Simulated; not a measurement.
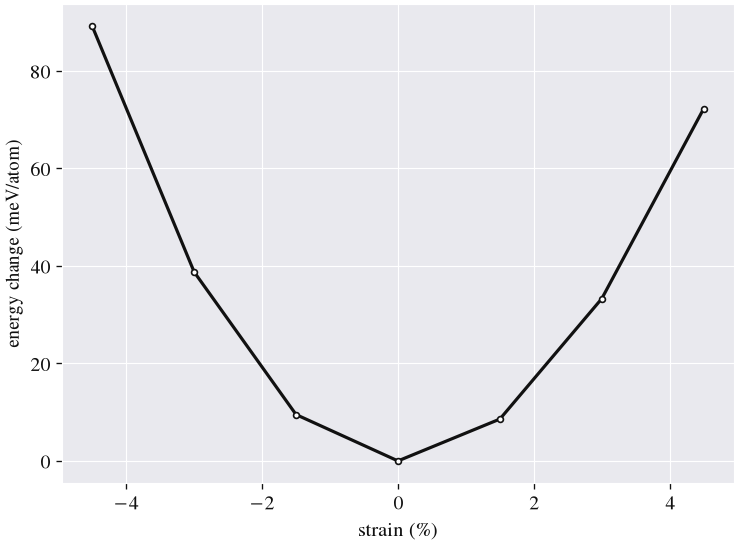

The picture above shows the energy change against strain for Si₂Mo, space group I4/mmm (No. 139).

Structure:
```
CELL_PARAMETERS angstrom
3.21685 0.00000 0.00000
0.00000 3.21685 0.00000
0.00000 0.00000 7.87302
ATOMIC_POSITIONS crystal
Si 0.00000 0.00000 0.33510
Si 0.50000 0.50000 0.16490
Si 0.50000 0.50000 0.83510
Si 0.00000 0.00000 0.66490
Mo 0.00000 0.00000 0.00000
Mo 0.50000 0.50000 0.50000
```

Calculation: energy, stress and cell of a relaxed crystal along a series of strains, atoms and what the cell freedom names relaxed within the symmetry; stress is positive in compression; plane waves with PAW datasets, Γ-centred k mesh; energies extrapolated to zero smearing. Level: PBE, no spin polarisation.

```csv
setting,value
wave cutoff,420 eV
k mesh,12×12×6
occupations,Gaussian
smearing width,0.1 eV
strain kind,biaxial in the ab plane
cell freedom,length and tilt of c free
```

From this curve and the settings, what does the calculation give for the volume change, c/a and stress xx at the same points?

The volume change rises from −6.91 % at strain −4.5 % to 7.73 % at 4.5 %. The c/a falls from 2.6157 at strain −4.5 % to 2.3106 at 4.5 %. The stress xx falls from 24.95 GPa at strain −4.5 % to −17.37 GPa at 4.5 %, and changes sign near 0.0 %.

```json
{"strain (%)": "-4.5", "volume change (%)": "-6.91", "c/a": "2.6157", "stress xx (GPa)": "24.95"}
{"strain (%)": "-3.0", "volume change (%)": "-4.72", "c/a": "2.5551", "stress xx (GPa)": "15.82"}
{"strain (%)": "-1.5", "volume change (%)": "-2.42", "c/a": "2.4989", "stress xx (GPa)": "7.57"}
{"strain (%)": "0.0", "volume change (%)": "0.00", "c/a": "2.4474", "stress xx (GPa)": "0.03"}
{"strain (%)": "1.5", "volume change (%)": "2.50", "c/a": "2.3990", "stress xx (GPa)": "-6.61"}
{"strain (%)": "3.0", "volume change (%)": "5.08", "c/a": "2.3536", "stress xx (GPa)": "-12.39"}
{"strain (%)": "4.5", "volume change (%)": "7.73", "c/a": "2.3106", "stress xx (GPa)": "-17.37"}
```

Wall-clock times with 6 atoms in the input: PBE single point, 14 s on one thread of Arm Neoverse V1; PBE cell relaxation (6 runs), 55 to 96 s each on one thread of Arm Neoverse V2. Launch command: `dft run input.yaml --threads 1 --pin off --max-ram 2560MiB --backend cpu --events-out ev --progress --plain --runs-dir out`. The times give a sense of scale, and aren't a controlled comparison. The hosts were shared with other jobs. The program was a development build.
